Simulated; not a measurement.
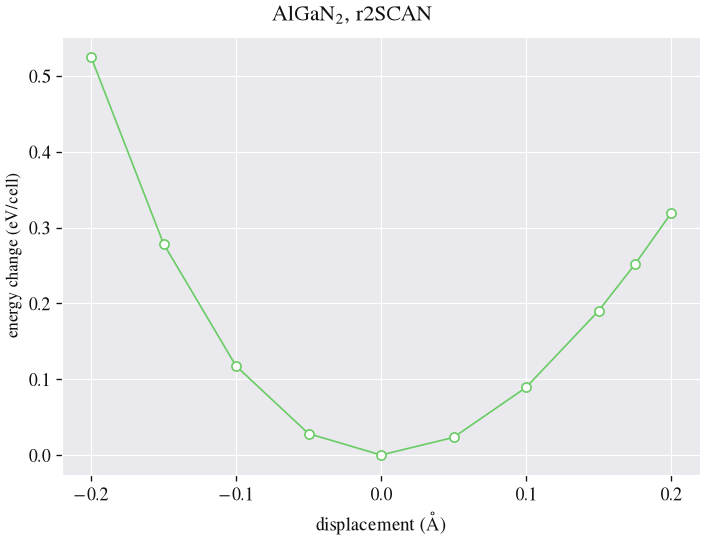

Plotted: energy change against displacement for AlGaN₂, space group P3m1 (No. 156).

The given structure:
```yaml
crystal:
  lattice:
    - [3.14528, 0.00000, 0.00000]
    - [-1.57264, 2.72389, 0.00000]
    - [0.00000, 0.00000, 5.09689]
  atoms:
    - { symbol: Al, position: [0.00000, 0.00000, 0.99926] }
    - { symbol: Ga, position: [0.66667, 0.33333, 0.49717] }
    - { symbol: N, position: [0.66667, 0.33333, 0.11180] }
    - { symbol: N, position: [0.00000, 0.00000, 0.62816] }
```

How it was computed, with an electronic-structure code: all atoms of one element of a crystal moved along a line, all else fixed, by plane-wave density functional theory with PAW datasets, free energies less that of the undisturbed cell, pressure positive in compression; scalar-relativistic. Level: r2SCAN, no spin polarisation.

wave cutoff 500 eV; k mesh 12×12×6; occupations Gaussian; smearing width 0.05 eV; k shift (0, 0, 0) (mesh steps); start as given; moved element Ga; direction (0, 0, 1) (Cartesian unit vector).

From this curve and the settings, what does the calculation give for the force along the direction (sum over moved atoms), pressure and gap on the k mesh at the same points?

The force along the direction (sum over moved atoms) falls from 5.88 eV/Å at displacement −0.200 Å to −2.81 eV/Å at 0.200 Å, and changes sign near 0.001 Å. The pressure goes from 2.377 GPa at displacement −0.200 Å to 2.149 GPa at 0.200 Å, not monotonically, with a low of −0.405 GPa at 0.000 Å, and changes sign near −0.095 Å and 0.060 Å. The gap on the k mesh stays open and runs from 2.674 eV at displacement −0.200 Å to 3.112 eV at 0.200 Å, with its largest value, 3.418 eV, at 0.050 Å.

```
displacement (Å)  force along the direction (sum over moved atoms) (eV/Å)  pressure (GPa)  gap on the k mesh (eV)
          -0.200                                                     5.88           2.377                   2.674
          -0.150                                                     4.03           0.931                   2.896
          -0.100                                                     2.47           0.042                   3.090
          -0.050                                                     1.14          -0.377                   3.251
           0.000                                                     0.02          -0.405                   3.375
           0.050                                                    -0.92          -0.109                   3.418
           0.100                                                    -1.69           0.450                   3.318
           0.150                                                    -2.32           1.218                   3.214
           0.175                                                    -2.58           1.666                   3.163
           0.200                                                    -2.81           2.149                   3.112
```

Limits of the calculation: reference crystal is not relaxed.

Timing: 10 of the runs behind this (r2SCAN single point; inputs of 4 atoms) took 22 to 29 s of wall time each (median 27 s), on one thread of Arm Neoverse V2 or Intel Xeon at 2.5 GHz (Skylake/Cascade Lake). Launch command: `dft run input.yaml --threads 1 --pin off --max-ram 2560MiB --backend cpu --events-out ev --progress --plain --runs-dir out`. The hosts were shared with other jobs. The program was a development build.
